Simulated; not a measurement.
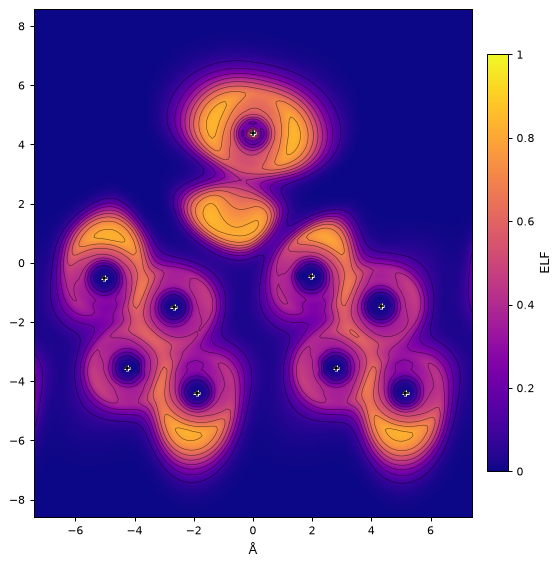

The ELF on a plane through atoms (crosses mark nuclei in the plane).

The calculation used DFT PBE, scalar-relativistic, plane waves, PAW.

Candidates:
A. Ge8I (slab), a = 8.15 Å, b = 8.15 Å, c = 23.91 Å, α = 90.00°, β = 90.00°, γ = 120.00°. Relaxed with some atoms held in place (force components of up to 0.4 eV/Å remain on those).
B. Ge (slab), a = 8.15 Å, b = 8.15 Å, c = 20.16 Å, α = 90.00°, β = 90.00°, γ = 120.00°. 

Which system is this?

Candidate A: Ge8I on the (110) plane of the calculation cell, a cut from vacuum to vacuum, which holds Ge and I. Ge–Ge (2.49 Å): the ELF peaks at about 0.65 between the atoms. Ge–Ge (2.55 Å): the ELF peaks at about 0.65 between the atoms.

Time and hardware: of two timed runs behind this (PBE relaxation), the shorter needed 55 s of wall time and the longer 16 min, on 4 threads of Arm Neoverse V1 or Intel Xeon Platinum 8259CL (Skylake/Cascade Lake). Shared hosts; development build.
